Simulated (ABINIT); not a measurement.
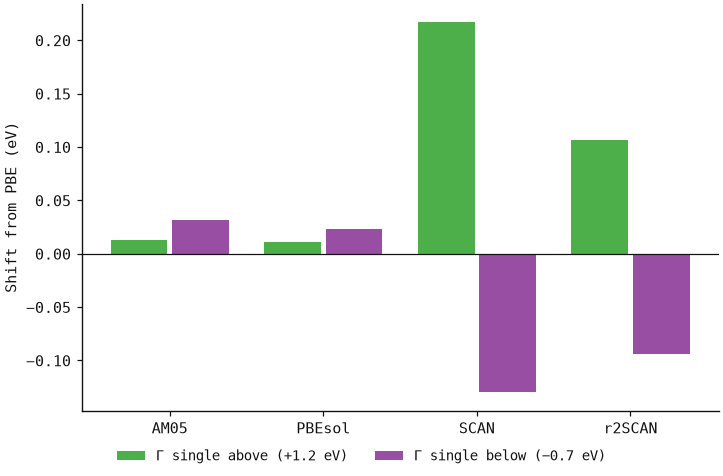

Levels near the Fermi level of NbRh, space group P4/mmm (No. 123), 2 atoms in the cell (a = 2.842 Å, c = 3.809 Å (tetragonal axes)), a metal, by five methods on one cell, as shifts from PBE. Each level is counted from the Fermi level of its run and named by k point, degeneracy (spin aside) and side; the legend gives its PBE energy. The cell is at 7 GPa in PBE.

Which method departs most from PBE, and how?

SCAN: it moves Γ single above by +0.22 eV and Γ single below by −0.13 eV. At these levels the other methods stay within 0.11 eV of PBE.

| method | Γ single above (eV) | Γ single below (eV) |
| --- | --- | --- |
| AM05 | 1.23 | −0.66 |
| PBE | 1.22 | −0.69 |
| PBEsol | 1.23 | −0.67 |
| SCAN | 1.44 | −0.82 |
| r2SCAN | 1.33 | −0.79 |

Settings. AM05: JTH PAW PBE v2.0, 9×9×7 k mesh, 517 eV cutoff, Fermi-Dirac smearing of 0.05 eV (ABINIT 10.8.3 (patched build)). PBE: JTH PAW PBE v2.0, 9×9×7 k mesh, 517 eV cutoff, Fermi-Dirac smearing of 0.05 eV (ABINIT 10.8.3 (patched build)). PBEsol: JTH PAW PBE v2.0, 9×9×7 k mesh, 517 eV cutoff, Fermi-Dirac smearing of 0.05 eV (ABINIT 10.8.3 (patched build)). SCAN: JTH PAW PBE v2.0, 9×9×7 k mesh, 517 eV cutoff, Fermi-Dirac smearing of 0.05 eV (ABINIT 10.8.3 (patched build)). r2SCAN: JTH PAW PBE v2.0, 9×9×7 k mesh, 517 eV cutoff, Fermi-Dirac smearing of 0.05 eV (ABINIT 10.8.3 (patched build)). No run carries moments or holds spin-orbit coupling.

The k mesh is thin for a metal, so its Fermi level is uncertain. AM05, PBEsol, SCAN and r2SCAN: the PAW data sets were made with another functional. The Fermi levels are those of this mesh and smearing.

Wall-clock times with 2 atoms in the input: PBE single point, 36 s; AM05 single point, 40 s; PBEsol single point, 43 s; SCAN single point, 2 min; r2SCAN single point, 2 min. They ran on one thread of Arm Neoverse V1. Launch command: `abinit run.abi > log 2>&1`. The times give a sense of scale, and aren't a controlled comparison. The hosts were shared with other jobs, which can slow a run.
